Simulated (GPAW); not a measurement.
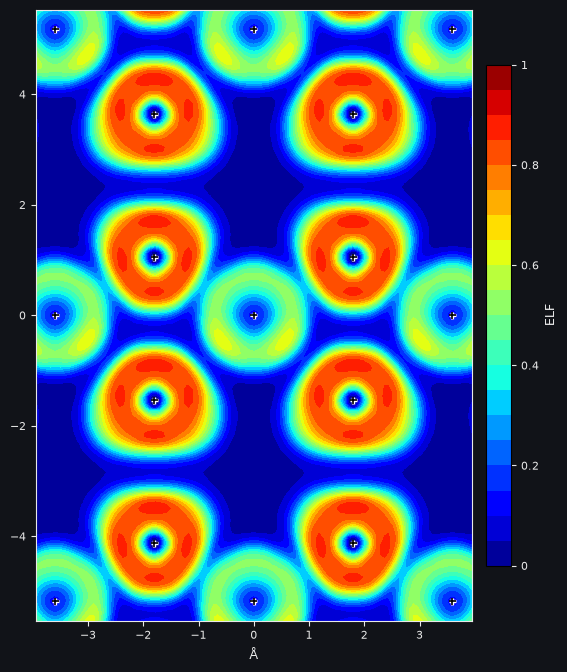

The electron localisation function on a plane through atoms (crosses mark nuclei in the plane).

Theory: Kohn-Sham DFT of a periodic cell, revPBE, GPAW PAW data sets (gpaw-data 1.2.1) (GPAW 26.7.0).

Candidates:
A. HfO$_{2}$, a = 4.81 Å, b = 4.81 Å, c = 3.21 Å, α = 90.00°, β = 90.00°, γ = 90.00°. Space group P4₂/mnm; a cell that goes back to a database of computed crystals (as listed there, or changed since), not necessarily the ambient phase; computed pressure about 13 GPa in this cell.
B. GaSb, a = 6.12 Å, b = 6.12 Å, c = 6.12 Å, α = 90.00°, β = 90.00°, γ = 90.00°. Space group F-43m; computed pressure about 4 GPa in this cell.
C. ZrO$_{2}$, a = 3.60 Å, b = 3.60 Å, c = 5.18 Å, α = 90.00°, β = 90.00°, γ = 90.00°. Space group P4₂/nmc; computed pressure about 6 GPa in this cell.

Question: Which system is this?

Answer: Candidate C: ZrO$_{2}$ on the (100) plane of the conventional cell, which holds Zr and O. Zr–O (2.08 Å): the ELF peaks at about 0.85 in the valence shell of O, 0.6 Å from its nucleus, and drops to about 0.30 between the two atoms. Zr–O (2.37 Å): the ELF peaks at about 0.85 in the valence shell of O, 0.7 Å from its nucleus, and drops to about 0.15 between the two atoms; no shared electron pair shows on this line.

Cost: 3 timed runs behind this (inputs of 2 to 6 atoms) needed 37 s to 5.1 min of wall time each, on one thread of Arm Neoverse V1. The hosts were shared with other jobs.
